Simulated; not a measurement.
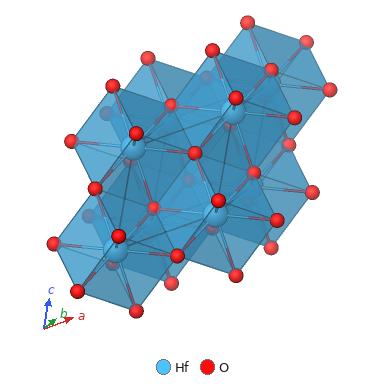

System: HfO₂, space group Fm-3m (No. 225). The picture shows the cell.

The given structure:
```xyz
3
Lattice="0.0000 2.5292 2.5292 2.5292 0.0000 2.5292 2.5292 2.5292 0.0000" Properties=species:S:1:pos:R:3 pbc="T T T"
Hf    0.0000    0.0000    0.0000
O     1.2646    1.2646    1.2646
O     3.7937    3.7937    3.7937
```

How it was computed, with an electronic-structure code: one atom of a crystal moved over a plane, all else fixed, by plane-wave density functional theory with PAW datasets, free energies less that of the undisturbed cell. Level: r2SCAN, no spin polarisation.

```json
{"setting": "wave cutoff", "value": "500 eV"}
{"setting": "k mesh", "value": "8×8×8"}
{"setting": "occupations", "value": "Gaussian"}
{"setting": "smearing width", "value": "0.05 eV"}
{"setting": "k shift", "value": "(0, 0, 0) (mesh steps)"}
{"setting": "start", "value": "relaxed"}
{"setting": "moved atom", "value": "2"}
{"setting": "direction 1", "value": "(0.7071, 0.7071, 0) (Cartesian unit vector)"}
{"setting": "direction 2", "value": "(0, 0, 1) (Cartesian unit vector)"}
```

What does the calculation give for the map of the energy change over displacement d2 and displacement d1? The grid: displacement d2 −0.3, −0.15, 0, 0.15, 0.3 Å; displacement d1 −0.3, −0.15, 0, 0.15, 0.3 Å.

At the origin the energy is lower than all eight neighbouring grid points, so a minimum lies at or close to the given structure. The energy change is least, 0.00 eV/cell, at displacement d2 of 0 Å and displacement d1 of 0 Å, and largest, 1.63 eV/cell, at displacement d2 of −0.3 Å and displacement d1 of −0.3 Å (and at equivalent points).

Energy change (eV/cell); rows displacement d1 (Å), columns displacement d2 (Å):
```json
{"": "-0.3", "-0.3": "1.63", "-0.15": "0.92", "0": "0.56", "0.15": "0.51", "0.3": "0.78"}
{"": "-0.15", "-0.3": "0.81", "-0.15": "0.32", "0": "0.13", "0.15": "0.22", "0.3": "0.60"}
{"": "0", "-0.3": "0.55", "-0.15": "0.13", "0": "0.00", "0.15": "0.13", "0.3": "0.55"}
{"": "0.15", "-0.3": "0.81", "-0.15": "0.32", "0": "0.13", "0.15": "0.22", "0.3": "0.60"}
{"": "0.3", "-0.3": "1.63", "-0.15": "0.92", "0": "0.56", "0.15": "0.51", "0.3": "0.78"}
```

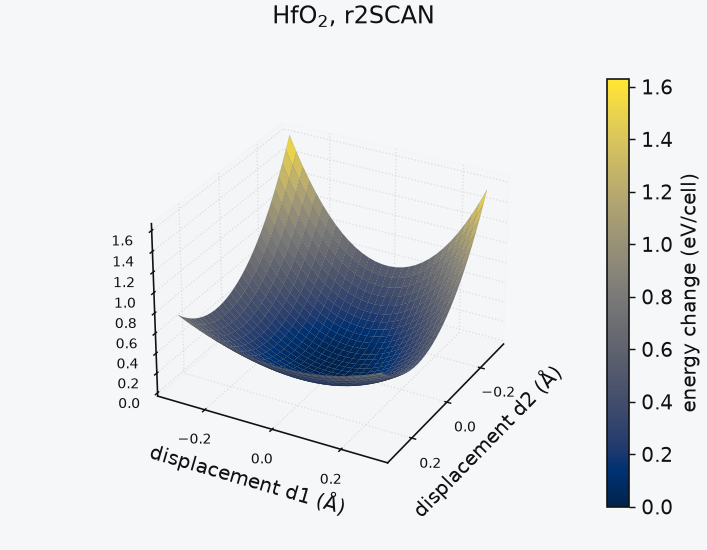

Time and hardware: 13 of the runs behind this (r2SCAN single point; inputs of 3 atoms) took 6.6 to 17 s of wall time each (median 10 s), on 2 threads of Intel Xeon at 2.5 GHz (Skylake/Cascade Lake) or virtual AMD Turin (Zen 5). Launch command: `dft run input.yaml --threads 2 --pin off --max-ram 5120MiB --backend cpu --events-out ev --progress --plain --runs-dir out`. The hosts were shared, so the times are rough. The program was a development build.
